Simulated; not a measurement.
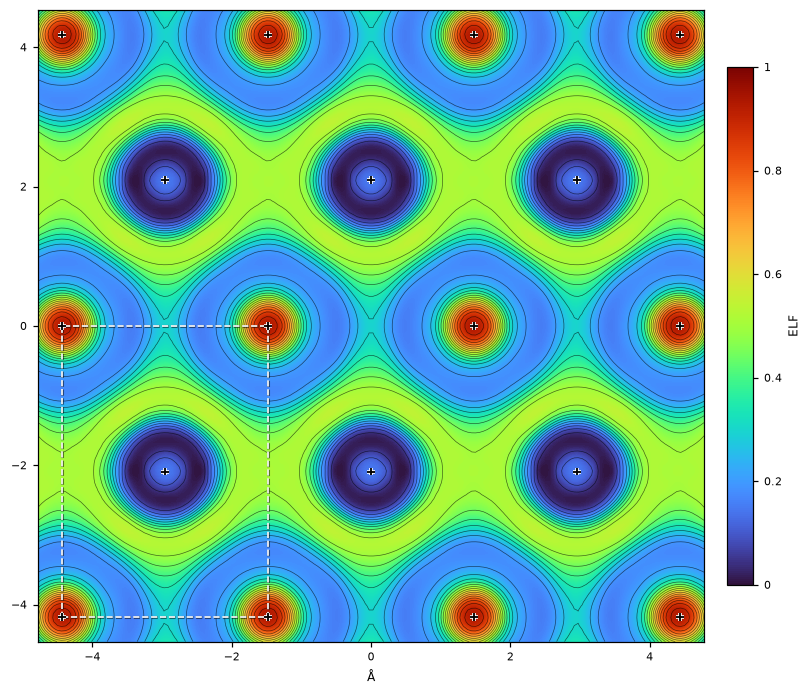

The ELF on a plane through atoms (crosses mark nuclei in the plane).

Computed with Kohn-Sham DFT of a periodic cell, HSE06, built-in PAW.

Candidates:
A. WO$_{3}$, a = 3.78 Å, b = 3.78 Å, c = 3.78 Å, α = 90.00°, β = 90.00°, γ = 90.00°. Space group Pm-3m; a cell that goes back to a database of computed crystals (as listed there, or changed since), not necessarily the ambient phase.
B. Al, a = 2.79 Å, b = 2.79 Å, c = 4.83 Å, α = 90.00°, β = 90.00°, γ = 120.00°. Space group P6₃/mmc; a cell that goes back to a database of computed crystals (as listed there, or changed since), not necessarily the ambient phase.
C. AlCu, a = 2.96 Å, b = 2.96 Å, c = 2.96 Å, α = 90.00°, β = 90.00°, γ = 90.00°. Space group Pm-3m; a cell that goes back to a database of computed crystals (as listed there, or changed since), not necessarily the ambient phase; computed pressure about 3 GPa in this cell.

Question: Which candidate gave the map?

Answer: Candidate C: AlCu on the (101̄) plane of the conventional cell, which holds Cu and Al. Al–Cu (2.56 Å): the ELF is about 0.40 at the midpoint.

Wall time of the runs: HSE06 single point (2 runs, 2 atoms), 13 to 20 s each; HSE06 cell relaxation (4 atoms), 40 s. They ran on one NVIDIA H100 GPU, with 2 threads of AMD EPYC 7R13 (Zen 3). The times give a sense of scale, and aren't a controlled comparison. The hosts were shared with other jobs. The program was a development build.
